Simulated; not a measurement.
**Ti6O: density, localisation and related maps**

Input

```
crystal:
  lattice:
    - [5.1033119586, 0.0, 0.0]
    - [-2.5516559793, 4.4195977996, 0.0]
    - [0.0, 0.0, 9.4473587594]
  atoms:
    - { symbol: Ti, position: [0.6683003349, 1.0050531805, 0.1190317973] }
    - { symbol: Ti, position: [-0.0050531805, 0.6632471545, 0.1190317973] }
    - { symbol: Ti, position: [0.3367528455, 0.3316996651, 0.1190317973] }
    - { symbol: Ti, position: [1.0050531805, 0.6683003349, 0.6190317973] }
    - { symbol: Ti, position: [0.6632471545, -0.0050531805, 0.6190317973] }
    - { symbol: Ti, position: [0.3316996651, 0.3367528455, 0.6190317973] }
    - { symbol: Ti, position: [0.3316996651, -0.0050531805, 0.8809682027] }
    - { symbol: Ti, position: [1.0050531805, 0.3367528455, 0.8809682027] }
    - { symbol: Ti, position: [0.6632471545, 0.6683003349, 0.8809682027] }
    - { symbol: Ti, position: [-0.0050531805, 0.3316996651, 0.3809682027] }
    - { symbol: Ti, position: [0.3367528455, 1.0050531805, 0.3809682027] }
    - { symbol: Ti, position: [0.6683003349, 0.6632471545, 0.3809682027] }
    - { symbol: O, position: [0.3333333333, 0.6666666667, 0.75] }
    - { symbol: O, position: [0.6666666667, 0.3333333333, 0.25] }
basis:
  ecutwfc: 500
kpoints:
  mp_grid: { grid: [12, 12, 4] }
  band_path:
    path:
      - [[0.0, 0.0, 0.0], [0.5, 0.0, 0.0], [0.33333333, 0.33333333, 0.0], [0.0, 0.0, 0.0], [0.0, 0.0, 0.5], [0.5, 0.0, 0.5], [0.33333333, 0.33333333, 0.5], [0.0, 0.0, 0.5]]
      - [[0.5, 0.0, 0.5], [0.5, 0.0, 0.0]]
      - [[0.33333333, 0.33333333, 0.5], [0.33333333, 0.33333333, 0.0], [0.33333333, 0.33333333, -0.5]]
    npoints: 10
hamiltonian:
  xc: r2scan
scf:
  occupations: { method: gaussian, width: 0.1 }
  n_extra_bands: 35
output:
  forces: true
  stress: true
  eigenvalues: true
  populations: true
  dos: { projected: true, de: 0.02, nscf_kmesh: { grid: [18, 18, 6] } }
  bader: false
  write_density: true
  write_potential: true
  elf: true
  volumetric_format: npy
```

Launched as:

```sh
dft run input.yaml --threads 4 --pin off --max-ram 10240MiB --backend cpu --events-out ev --progress --plain --runs-dir out
```

Below, planes, directions and counts refer to the conventional cell (a = 5.10 Å, b = 5.10 Å, c = 9.45 Å, α = 90.00°, β = 90.00°, γ = 120.00°).

Space group P-31c; computed without spin polarisation.

Level of theory: DFT r2SCAN, scalar-relativistic, plane waves, PAW.

The density is the valence pseudo-density of a PAW calculation; it isn't the true density close to the nuclei.

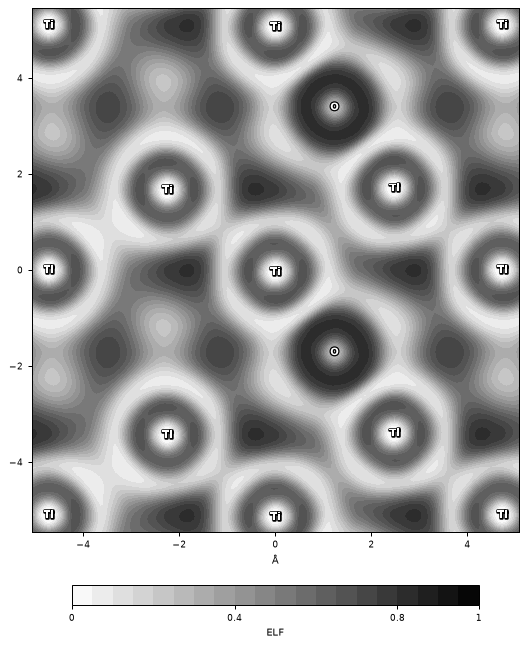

Figure 1. Electron localisation function on the (11̄0) plane of the conventional cell.

> Describe what can be read from this map.

The section cuts through Ti and O sites.
Ti–O (2.09 Å): the ELF peaks at about 0.80 in the valence shell of O, 0.6 Å from its nucleus, and is about 0.10 at the midpoint; no localised pair shows between them.
Ti–Ti (2.82 Å): the ELF is about 0.20 at the midpoint: no shared electron pair shows on this line.
Ti–Ti (2.98 Å): the ELF is about 0.10 at the midpoint; no shared electron pair shows on this line.

The ELF has a maximum of about 0.80 in the space between the atoms, 1.7 Å from four Ti atoms, on no atom or two-centre bond.
The features right at Ti lie inside the PAW spheres, where the map follows smoothed inner orbitals and isn't to be read closely.

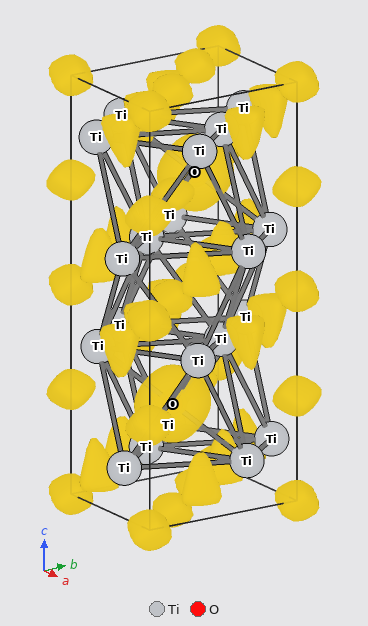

Figure 2. Isosurface of the electron localisation function at 0.65 (yellow), seen slightly off an axis. Only the valence region is drawn (cores and ρ < 0.01 e/Å³ removed). Sticks mark near contacts.

> Describe the localisation domains.

The ELF exceeds this value in two regions wrapped around O (the valence shell of each) and 22 pockets between the atoms, centred on no nucleus (multi-centre or interstitial), counted in one cell of 14 atoms. Regions shared between cells count once. Profiles from the grid: Ti–Ti (2.81 Å): the ELF is about 0.20 at the midpoint: no localised pair shows between them.

> Does the calculation make it a metal, or give it a gap?

It has no gap at the Fermi level in this calculation; for some compounds with open d or f shells that is a failure of the functional, or of the magnetic order tried, and not a property.

Cost: the r2SCAN single point behind this (14 atoms in its input) took 2.2 min of wall time on 4 threads of Intel Xeon Platinum 8488C (Sapphire Rapids), with a peak memory of 3.9 GiB. The host was shared, and the program was a development build.
